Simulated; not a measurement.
**Single-point calculation, with input and output: ZnO (part 2 of 2)**

Continued. System: ZnO (slab, 24 atoms in the cell). Method: DFT PBE+D3(BJ), scalar-relativistic, plane waves, PAW, no spin polarisation; cutoff 420 eV, 3×3×1 k-mesh, Gaussian smearing of 0.05 eV. The structure derives from an entry of the Crystallography Open Database. It belongs to a series of runs on one base structure; here: the slab at its places in the relaxed adsorbed structure.

Geometry of the input (Å; fractional positions):
```
6.5095  0.0000  0.0000
0.0000  5.2564  0.0000
0.0000  0.0000  25.3713
Zn 0.5000  0.9984  0.3153
Zn 0.0000  0.9984  0.3153
O  0.5000  0.6195  0.3153
O  0.0000  0.6195  0.3153
Zn 0.7500  0.4984  0.3523
Zn 0.2500  0.4984  0.3523
O  0.7500  0.1195  0.3523
O  0.2500  0.1195  0.3523
Zn 0.7500  0.9984  0.4264
Zn 0.2500  0.9984  0.4264
O  0.7500  0.6195  0.4264
O  0.2500  0.6195  0.4264
Zn 0.0022  0.4995  0.4625
Zn 0.4978  0.4995  0.4625
O  0.0018  0.1200  0.4629
O  0.4982  0.1200  0.4629
Zn -0.0100  0.9983  0.5379
Zn 0.5100  0.9983  0.5379
O  0.0038  0.6217  0.5373
O  0.4962  0.6217  0.5373
Zn 0.2500  0.5500  0.5820
Zn 0.7500  0.4765  0.5627
O  0.2500  0.0219  0.5815
O  0.7500  0.1247  0.5712
```

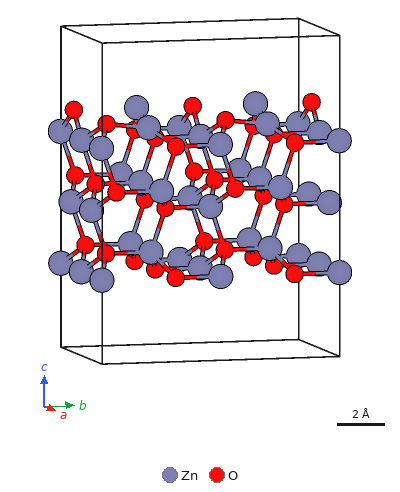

The structure (ball-and-stick view of the 1 × 2 repeat of the cell, with the vacuum cut short, seen slightly off an axis).

**What the program printed, continued**
```
SCF iter   1: F=—  HF=-46640.260389 eV  |F-HF|=—  |Δ(HF+E_count)|=         —  Δρ=1.52e-3  dr2=2.53e-2  ethr=1.77e-3  p=-0.044 e·Å  D=-9.09e-3 V/Å  ΔV_dip=0.23 eV  dr2_dipole=1.66e-3  V_vac-E_F(+/−)=5.00/4.77 eV  ⟨swp⟩=7.6  Hψ=3003  notcnv=0  defer=55
efield: sawtooth ramp at fractional position 0.9286 (placed from the atoms, in the widest stretch of the axis that holds none; the zero of the levels goes with the place), width 0.0400; the density the first Hamiltonian is built on has a dipole p = -0.044 e·Å; the dipole correction subtracts the counter field D = -9.09e-3 V/Å, which shifts the + side's vacuum level by +0.23 eV against the − side's; the planar-averaged density in the ramp window peaks in size at 2.4e-6 e/Å³
preconditioner: auto → Resta (q_TF=auto, 2.164 Å⁻¹)  ε∞=3.7  [insulator: Δε(μ)=0.428 eV  Ē_g=11.250 eV  σ=0.050 eV  W_gap=1.00  n_scr=142 (ndim 8)  ℏωp=18.5 eV  f_vac=0.631  D(μ)=0.00/eV (n_scr^D=0)  ε∞_Penn≈3.7  vacuum switching on, ρ_ref=9.2e-3 e/Å³]
SCF iter   2: F=—  HF=-46640.268264 eV  |F-HF|=—  |Δ(HF+E_count)|=   7.88e-3  Δρ=1.01e-3  dr2=7.02e-3  ethr=1.17e-5  p=-0.056 e·Å  D=-1.18e-2 V/Å  ΔV_dip=0.30 eV  dr2_dipole=3.68e-6  V_vac-E_F(+/−)=5.05/4.76 eV  ⟨swp⟩=2.6  Hψ=1287  notcnv=0  defer=93
SCF iter   3: F=—  HF=-46640.268672 eV  |F-HF|=—  |Δ(HF+E_count)|=   4.08e-4  Δρ=6.63e-4  dr2=4.52e-3  ethr=3.25e-6  p=-0.055 e·Å  D=-1.15e-2 V/Å  ΔV_dip=0.29 eV  dr2_dipole=6.48e-5  V_vac-E_F(+/−)=5.08/4.79 eV  ⟨swp⟩=2.0  Hψ=1053  notcnv=0  defer=93
SCF iter   4: F=—  HF=-46640.268631 eV  |F-HF|=—  |Δ(HF+E_count)|=   4.13e-5  Δρ=1.81e-4  dr2=2.62e-4  ethr=2.09e-6  p=-0.057 e·Å  D=-1.19e-2 V/Å  ΔV_dip=0.30 eV  dr2_dipole=2.48e-7  V_vac-E_F(+/−)=5.09/4.79 eV  ⟨swp⟩=2.0  Hψ=1050  notcnv=0  defer=93
SCF iter   5: F=—  HF=-46640.268743 eV  |F-HF|=—  |Δ(HF+E_count)|=   1.12e-4  Δρ=7.74e-5  dr2=4.94e-5  ethr=1.21e-7  p=-0.057 e·Å  D=-1.18e-2 V/Å  ΔV_dip=0.30 eV  dr2_dipole=5.45e-8  V_vac-E_F(+/−)=5.09/4.79 eV  ⟨swp⟩=2.0  Hψ=1065  notcnv=0  defer=93
SCF iter   6: F=—  HF=-46640.269031 eV  |F-HF|=—  |Δ(HF+E_count)|=   2.88e-4  Δρ=3.18e-5  dr2=7.78e-6  ethr=2.29e-8  p=-0.056 e·Å  D=-1.18e-2 V/Å  ΔV_dip=0.30 eV  dr2_dipole=2.93e-9  V_vac-E_F(+/−)=5.09/4.80 eV  ⟨swp⟩=2.0  Hψ=1065  notcnv=0  defer=93
SCF iter   7: F=—  HF=-46640.269037 eV  |F-HF|=—  |Δ(HF+E_count)|=   6.48e-6  Δρ=2.04e-5  dr2=3.42e-6  ethr=3.60e-9  p=-0.056 e·Å  D=-1.18e-2 V/Å  ΔV_dip=0.30 eV  dr2_dipole=1.67e-10  V_vac-E_F(+/−)=5.10/4.80 eV  ⟨swp⟩=2.0  Hψ=1101  notcnv=0  defer=93
SCF iter   8: F=—  HF=-46640.269037 eV  |F-HF|=—  |Δ(HF+E_count)|=   2.87e-7  Δρ=5.43e-6  dr2=2.55e-7  ethr=1.58e-9  p=-0.057 e·Å  D=-1.18e-2 V/Å  ΔV_dip=0.30 eV  dr2_dipole=2.43e-10  V_vac-E_F(+/−)=5.10/4.80 eV  ⟨swp⟩=2.0  Hψ=1100  notcnv=0  defer=93
SCF iter   9: F=-46640.269038 eV  HF=-46640.269038 eV  |F-HF|=2.99e-8  |Δ(HF+E_count)|=   2.21e-7  Δρ=2.81e-6  dr2=6.03e-8  ethr=4.63e-11  p=-0.057 e·Å  D=-1.18e-2 V/Å  ΔV_dip=0.30 eV  dr2_dipole=1.94e-10  V_vac-E_F(+/−)=5.10/4.80 eV  ⟨swp⟩=19.8  Hψ=4040  notcnv=0
SCF 1 converged in 9 iterations: F = -46640.269038 eV  dr2 = 6.03e-8
  greatest PAW one-centre occupation: 0.989 electrons in one spin orbital (limit 2), on the Zn atom at site 21 (counted from 0), in its partial waves of l = 2
SCF converged after 9 iterations
Free energy (F): -46640.269038 eV
Harris-Foulkes:  -46640.269038 eV  (|F-HF|=2.99e-8)
Internal energy: -46640.269038 eV  (E = F + TS)
E sigma→0 (E₀):  -46640.269038 eV
Fermi energy:    -0.791667 eV
Dipole field:    D = -0.011787 V/Å  (p = -0.056551 e·Å, saw-weighted, corrected)
Work function:   Φ+ = 5.0966 eV   Φ− = 4.7975 eV
Levels:          The Fermi level and band energies are counted from a zero that moves with the ramp; work functions are not
--- Per-component energies (eV) ---
  E_band       = -1441.569990
  E_kinetic    = 3653.653348
  E_local      = -263176.396308  (includes V_loc(G=0)·N_el)
  E_nonlocal   = 8004.759761
  E_hartree    = 128536.702338
  E_xc         = -2512.979133
  E_vxc        = -1729.382833  (∫ρ·V_xc dr)
  E_paw        = -23876.463570  (= ΣΔE_a)
  E_vpaw       = -5267.406786  (= ΣTr[D̂ρ^β])
  E_aug_tail   = 0.024807  (compensation charges beyond the density's cutoff)
  E_efield     = 0.000333  (sawtooth field / dipole correction)
  E_vefield    = -0.254406  (∫n·V_field dr)
  E_ewald      = 102734.450549
  E_disp       = -4.021163  (pairwise vdW)
  E_smearing   = -0.000000  (= −TS)
  E_closure    = 0.000000  (closes the sum)
  Σ components = -46640.269038   (vs F -46640.269038, Δ=0.00e0)
--- Forces (eV/Å), atoms counted from 1 ---
  atom   1  Zn    -0.00761573    -1.34420203     1.13503483
  atom   2  Zn     0.00762083    -1.34420801     1.13503855
  atom   3  O      0.00585209     0.71380754     0.12826265
  atom   4  O     -0.00586043     0.71381146     0.12824832
  atom   5  Zn     0.00002719     0.66999416    -0.80267265
  atom   6  Zn    -0.00002863     0.67039382    -0.80131706
  atom   7  O     -0.00004214     0.06473571    -0.94202273
  atom   8  O      0.00000144     0.06420832    -0.97760130
  atom   9  Zn    -0.00025533    -0.08073723     0.27827253
  atom  10  Zn    -0.00011898    -0.16879978     0.26203862
  atom  11  O      0.00007468     0.04034150     0.45354281
  atom  12  O     -0.00016771     0.08982440     0.21276904
  atom  13  Zn     0.03367385    -0.13840295    -0.10174772
  atom  14  Zn    -0.03382607    -0.13838904    -0.10157780
  atom  15  O     -0.13540509     0.02256170    -0.21089275
  atom  16  O      0.13567558     0.02256110    -0.21140838
  atom  17  Zn     1.23852930     0.36192514     0.60629044
  atom  18  Zn    -1.23892995     0.36151889     0.60625690
  atom  19  O     -0.02210881    -0.70477068     0.50734096
  atom  20  O      0.02276771    -0.70464484     0.50760286
  atom  21  Zn    -0.00045285     0.43420861    -1.31034687
  atom  22  Zn    -0.00021643    -0.13177012    -0.24122732
  atom  23  O      0.00042014     0.42881202    -0.60491788
  atom  24  O      0.00038505     0.09722356     0.34503455
  max |Σ_I F_I| component: 3.24e-6 eV/Å
--- Band table (eV; the first three rows and the last of 5) ---
  k-point 0: bands = ["-19.3455", "-19.1834", "-18.9708", "-18.9284", "-18.8385", "-18.5577", "-18.5312", "-18.4774", "-18.0419", "-17.4437", "-17.2657", "-16.6034", "-7.5937", "-7.5778", "-7.5053", "-7.4793", "-7.3793", "-7.3633", "-7.2260", "-7.2253", "-7.1735", "-7.1320", "-7.0667", "-7.0240", "-6.9885", "-6.9738", "-6.9445", "-6.9222", "-6.9033", "-6.8859", "-6.7827", "-6.7569", "-6.7146", "-6.6801", "-6.6599", "-6.6346", "-6.6339", "-6.6075", "-6.5838", "-6.5761", "-6.5217", "-6.5096", "-6.4391", "-6.4313", "-6.3112", "-6.2707", "-6.1542", "-6.1530", "-6.0930", "-6.0439", "-6.0138", "-5.9862", "-5.9714", "-5.9565", "-5.9462", "-5.9151", "-5.9076", "-5.8549", "-5.8044", "-5.7862", "-5.7566", "-5.7146", "-5.7055", "-5.7014", "-5.5477", "-5.4459", "-5.4226", "-5.3972", "-5.3778", "-5.3741", "-5.3727", "-5.3105", "-5.2859", "-5.2255", "-5.1360", "-5.0760", "-5.0294", "-4.8702", "-4.8636", "-4.4778", "-4.4623", "-4.3094", "-4.1735", "-4.0933", "-4.0689", "-4.0319", "-3.9781", "-3.6530", "-3.3902", "-3.0843", "-2.9666", "-2.9586", "-2.7027", "-2.6443", "-2.6081", "-2.4305", "-2.3218", "-2.2334", "-2.1316", "-2.0345", "-1.8807", "-1.7619", "-1.7523", "-1.6509", "-1.5594", "-1.3089", "-1.1494", "-0.9997", "-0.5836", "0.2337", "1.7353", "2.3463", "2.7409", "3.5943", "3.9399", "4.1864", "4.3943", "4.3986", "4.5513", "4.7641", "5.0721", "5.2614", "5.4525", "5.6336", "5.8318", "6.0527", "6.2054", "6.2281", "6.4030", "6.4928", "6.6564", "6.8159"]
  k-point 1: bands = ["-19.2427", "-19.1574", "-18.9435", "-18.9035", "-18.8076", "-18.6500", "-18.5681", "-18.4911", "-18.0619", "-17.4658", "-17.2563", "-16.5991", "-7.6430", "-7.5952", "-7.5860", "-7.5266", "-7.3999", "-7.3767", "-7.3651", "-7.3569", "-7.3504", "-7.3255", "-7.1661", "-7.1456", "-7.1132", "-7.0830", "-6.9889", "-6.9120", "-6.9110", "-6.8629", "-6.8457", "-6.8204", "-6.7810", "-6.7727", "-6.7550", "-6.7338", "-6.7044", "-6.6808", "-6.6467", "-6.6271", "-6.6164", "-6.5454", "-6.4775", "-6.4522", "-6.4471", "-6.4164", "-6.3441", "-6.3288", "-6.2764", "-6.2503", "-6.1478", "-6.0455", "-6.0357", "-6.0050", "-5.9897", "-5.9051", "-5.8414", "-5.8165", "-5.7865", "-5.7699", "-5.6855", "-5.6739", "-5.6409", "-5.6353", "-5.5933", "-5.5018", "-5.4638", "-5.4413", "-5.3983", "-5.3875", "-5.2813", "-5.2776", "-5.0052", "-4.9751", "-4.9432", "-4.9298", "-4.8752", "-4.6709", "-4.6519", "-4.5844", "-4.3621", "-4.2022", "-3.6807", "-3.6522", "-3.5014", "-3.2646", "-3.2527", "-3.2314", "-3.0993", "-3.0785", "-2.8404", "-2.8330", "-2.7277", "-2.6965", "-2.5639", "-2.4568", "-2.4427", "-2.3783", "-2.2687", "-2.2092", "-2.0738", "-1.9480", "-1.8234", "-1.7450", "-1.4980", "-1.2713", "-1.2622", "-1.1263", "0.6801", "0.9188", "2.1909", "2.5906", "3.0826", "3.3570", "3.6791", "4.1117", "4.2341", "4.3240", "4.3633", "4.5853", "4.8080", "4.9023", "5.0623", "5.2616", "5.5266", "5.5854", "5.6545", "6.2904", "6.4145", "6.5492", "6.7180", "6.7195"]
  k-point 2: bands = ["-19.2598", "-19.1216", "-19.0740", "-18.9915", "-18.7802", "-18.6464", "-18.5075", "-18.4675", "-18.0375", "-17.4002", "-17.3113", "-16.6069", "-7.6101", "-7.5263", "-7.4634", "-7.4286", "-7.4155", "-7.3740", "-7.2379", "-7.2036", "-7.1573", "-7.1087", "-7.0685", "-7.0189", "-6.9921", "-6.9780", "-6.9565", "-6.8948", "-6.8854", "-6.8597", "-6.8102", "-6.7757", "-6.7525", "-6.7429", "-6.7080", "-6.6943", "-6.6675", "-6.6327", "-6.6121", "-6.5931", "-6.5585", "-6.4723", "-6.4451", "-6.2980", "-6.2408", "-6.2231", "-6.2023", "-6.1566", "-6.1059", "-6.0596", "-6.0207", "-6.0115", "-5.9931", "-5.9379", "-5.8892", "-5.8112", "-5.8071", "-5.7875", "-5.7683", "-5.7503", "-5.7364", "-5.6924", "-5.6454", "-5.5800", "-5.5372", "-5.5043", "-5.4765", "-5.4609", "-5.4280", "-5.3966", "-5.3702", "-5.3430", "-5.3229", "-5.2866", "-5.1847", "-5.0882", "-4.9642", "-4.8782", "-4.7457", "-4.5787", "-4.4692", "-4.2803", "-4.1667", "-4.0775", "-3.8970", "-3.7777", "-3.6916", "-3.6276", "-3.4723", "-3.3180", "-3.2656", "-3.0473", "-2.9869", "-2.6354", "-2.5994", "-2.4888", "-2.3572", "-2.2539", "-2.1390", "-2.0056", "-1.9035", "-1.8443", "-1.8015", "-1.6620", "-1.6265", "-1.5535", "-1.4152", "-1.3755", "0.1821", "0.5708", "1.5829", "1.7826", "2.4975", "3.2083", "4.0075", "4.3514", "4.6978", "4.8847", "4.9965", "5.2501", "5.3959", "5.5420", "5.6034", "5.8586", "6.0298", "6.1166", "6.2291", "6.3713", "6.4515", "6.4808", "6.5860", "6.7247"]
  k-point 4: bands = ["-19.1703", "-19.0974", "-19.0200", "-18.9713", "-18.7542", "-18.6369", "-18.6038", "-18.5247", "-18.0560", "-17.4147", "-17.3101", "-16.6049", "-7.6473", "-7.5532", "-7.4990", "-7.4757", "-7.4546", "-7.4016", "-7.3675", "-7.3289", "-7.3066", "-7.2985", "-7.1729", "-7.1196", "-7.0761", "-7.0596", "-7.0289", "-6.9880", "-6.9420", "-6.8917", "-6.8715", "-6.8573", "-6.8364", "-6.8176", "-6.7772", "-6.7484", "-6.7015", "-6.6907", "-6.6776", "-6.6599", "-6.6221", "-6.6068", "-6.5417", "-6.5130", "-6.3965", "-6.3525", "-6.3226", "-6.2607", "-6.2253", "-6.1709", "-6.1174", "-6.0507", "-6.0301", "-5.9852", "-5.9702", "-5.9076", "-5.8591", "-5.8045", "-5.7899", "-5.7784", "-5.7431", "-5.6995", "-5.6436", "-5.6029", "-5.5738", "-5.5220", "-5.4854", "-5.4685", "-5.4169", "-5.3825", "-5.3554", "-5.3143", "-4.9412", "-4.9063", "-4.7822", "-4.7048", "-4.6032", "-4.5443", "-4.4421", "-4.3385", "-4.2385", "-4.0804", "-3.9165", "-3.8763", "-3.4767", "-3.4436", "-3.3686", "-3.3406", "-3.1103", "-3.0562", "-3.0395", "-2.9484", "-2.8788", "-2.8068", "-2.7450", "-2.4736", "-2.4013", "-2.3513", "-2.2540", "-2.2388", "-2.0814", "-1.8819", "-1.7953", "-1.7316", "-1.6811", "-1.5547", "-1.4684", "-1.3167", "0.9499", "1.1805", "1.9542", "2.3172", "2.8360", "3.4510", "3.8719", "4.1153", "4.5525", "4.6431", "4.8510", "4.9341", "5.0068", "5.2196", "5.3635", "5.6733", "5.8520", "5.8894", "6.0570", "6.1772", "6.3283", "6.5615", "6.6592", "6.7718"]
```

**Summary**

```json
{"quantity": "outcome", "value": "converged"}
{"quantity": "electrons treated", "value": "216"}
{"quantity": "free energy", "value": "−46640.2690 eV"}
{"quantity": "vacuum level above the Fermi level, top face", "value": "5.10 eV"}
{"quantity": "vacuum level above the Fermi level, bottom face", "value": "4.80 eV"}
{"quantity": "Fermi energy", "value": "−0.792 eV"}
{"quantity": "gap on the k-point mesh", "value": "0.42 eV"}
{"quantity": "vacuum level above the Fermi level (upper face)", "value": "5.10 eV"}
{"quantity": "largest force (length of the vector)", "value": "1.759 eV/Å"}
{"quantity": "hardware", "value": "8 threads of Intel Xeon (Granite Rapids), 32 GiB of memory available, shared host"}
{"quantity": "wall time", "value": "6.7 s (CPU time 50 s)"}
{"quantity": "peak memory", "value": "2.6 GiB"}
```
